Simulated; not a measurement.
HfC: several calculations on one system

**1. Relaxation**

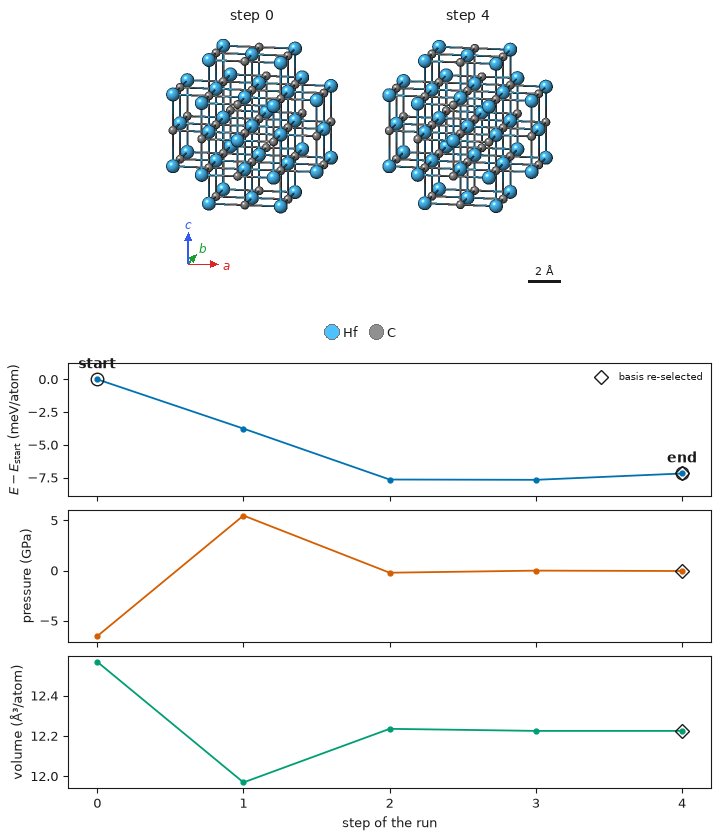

First and last geometry of a relaxation of crystalline HfC (set up in Fm-3m), with the history of the run. Style: ball-and-stick. Shown: the conventional cell (4 times the calculation's cell), slightly off an axis. Lengths and directions refer to the drawn axes.

The calculation used DFT PBEsol, scalar-relativistic, plane waves, PAW. Settings: plane-wave cutoff 420 eV; k-point mesh 16 × 16 × 16; occupations gaussian; smearing width 0.1 eV; no spin polarisation; cell and atoms relaxed; force threshold 0.005 eV/Å; at most 80 steps.

**What do the curves and the structures tell?**

It converged. No atom moves by more than 0.005 Å relative to the cell. The drawn cell changes as follows: a = b = c 4.650 → 4.607 Å (−0.9 %); the volume changes by −2.7 %. Among the contacts that change: Hf–Hf 3.288 → 3.258 Å, C–Hf 2.325 → 2.304 Å. The space group stays Fm-3m (No. 225). Over 3 accepted moves (4 points after the start) the energy falls by 7.2 meV per atom. All forces vanish by symmetry, so only the cell relaxes. The pressure goes from −6.53 to −0.04 GPa. At 1 point the geometry stayed and the basis and grid were re-selected for the new cell (energy shift of 0.5 meV per atom at most each time). The run took roughly 23 core-seconds on a shared host.

```
step  E − E(0), meV/atom  pressure, GPa  volume, Å³/atom                      note
   0                0.00          -6.53           12.568                          
   1               -3.76           5.48           11.969                          
   2               -7.64          -0.21           12.235                          
   3               -7.66           0.00           12.225                          
   4               -7.18          -0.04           12.225  same geometry, new basis
```

**2. Relaxation**

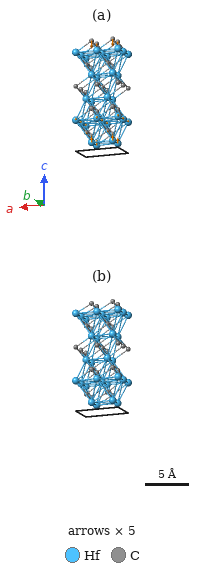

The structure of a slab of composition HfC (cut from the Fm-3m phase) before (top) and after (bottom) a relaxation, at one scale. The orange arrows give the displacements, 5 times their true length.

A ball-and-stick model of the 2 × 2 repeat of the cell, outlined in the plane, without the vacuum, seen from a free direction.

Case: (1 1 1) slab, atoms relaxed. The slab is the (1 1 1) face of HfC.

Theory: DFT PBEsol, scalar-relativistic, plane waves, PAW.

Input
```yaml
crystal:
  lattice:
    - [3.2578677663, 0.0, 0.0]
    - [-1.6289338832, 2.8213962478, 0.0]
    - [0.0, 0.0, 26.9701705153]
  atoms:
    - { symbol: Hf, position: [0.3333333333, 0.6666666667, 0.2780850049] }
    - { symbol: C, position: [0.6666666667, 0.3333333333, 0.3273994483] }
    - { symbol: Hf, position: [0.0, 0.0, 0.3767138916] }
    - { symbol: C, position: [0.3333333333, 0.6666666667, 0.426028335] }
    - { symbol: Hf, position: [0.6666666667, 0.3333333333, 0.4753427783] }
    - { symbol: C, position: [0.0, 0.0, 0.5246572217] }
    - { symbol: Hf, position: [0.3333333333, 0.6666666667, 0.573971665] }
    - { symbol: C, position: [0.6666666667, 0.3333333333, 0.6232861084] }
    - { symbol: Hf, position: [0.0, 0.0, 0.6726005517] }
    - { symbol: C, position: [0.3333333333, 0.6666666667, 0.7219149951] }
basis:
  ecutwfc: 420
kpoints:
  mp_grid: { grid: [12, 12, 1] }
hamiltonian:
  xc: pbesol
scf:
  occupations: { method: gaussian, width: 0.1 }
output:
  forces: true
  eigenvalues: true
relax:
  adjacent_minimum: "off"
  f_tol: 0.02
  max_steps: 60
efield:
  axis: 3
  dipole_correction: true
```

Q: Describe what moved and what it gained.

A: The energy falls by 0.299 eV per cell of the calculation in 4 geometry steps. The largest force component goes from 1.6 to 0.0041 eV/Å. C10 moves most relative to the structure's centre: 0.18 Å along the normal (−c). By element the largest moves are C 0.18 Å, Hf 0.14 Å. The cell stays as it was. Near-neighbour distances that change, for instance: Hf1–C2 2.304 → 2.200 Å, C2–Hf3 2.304 → 2.370 Å, Hf1–Hf3 3.258 → 3.195 Å, Hf3–Hf5 3.258 → 3.214 Å. Bond angles that change, for instance: Hf1–C2–Hf3 180.0° → 173.8°, Hf1–C2–Hf1 90.0° → 95.5°, Hf3–C2–Hf3 90.0° → 86.9°. The run took roughly 5 core-minutes on a shared host.

**3. A change**

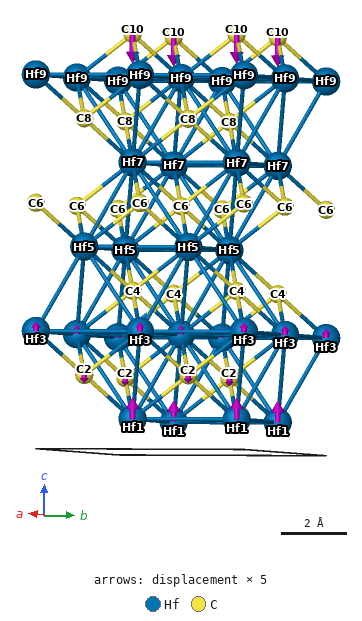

A (1 1 1) slab of HfC as cut from the relaxed bulk. The purple arrows show how the atoms are displaced, magnified 5 times. Style: ball-and-stick. Shown: the 2 × 2 repeat of the cell, outlined in the plane, without the vacuum, from a free direction.

Level of theory: DFT PBEsol, scalar-relativistic, plane waves, PAW. (plane-wave cutoff 420 eV; occupations gaussian; smearing width 0.1 eV; no spin polarisation) The k-mesh is chosen for each cell (12×12×13, 12×12×1).

Describe the change and its computed effect.

Answer. The atoms of the slab are relaxed at the bulk's in-plane cell. The surface energy (mean of the two faces) falls from 5.88 to 5.62 J/m². The top spacing, between the C and Hf planes, goes from 1.33 to 1.14 Å (−14.2 %), the bottom one (Hf to C) from 1.33 to 1.14 Å (−14.2 %). The lattice vectors keep their values. The largest move relative to the structure's centre is that of C10, 0.18 Å along the normal (−c). By element the largest moves are C 0.18 Å, Hf 0.14 Å. Among the bonded contacts that change: C–Hf 2.304 → 2.200 to 2.370 Å, Hf–Hf 3.258 → 3.195 to 3.272 Å.
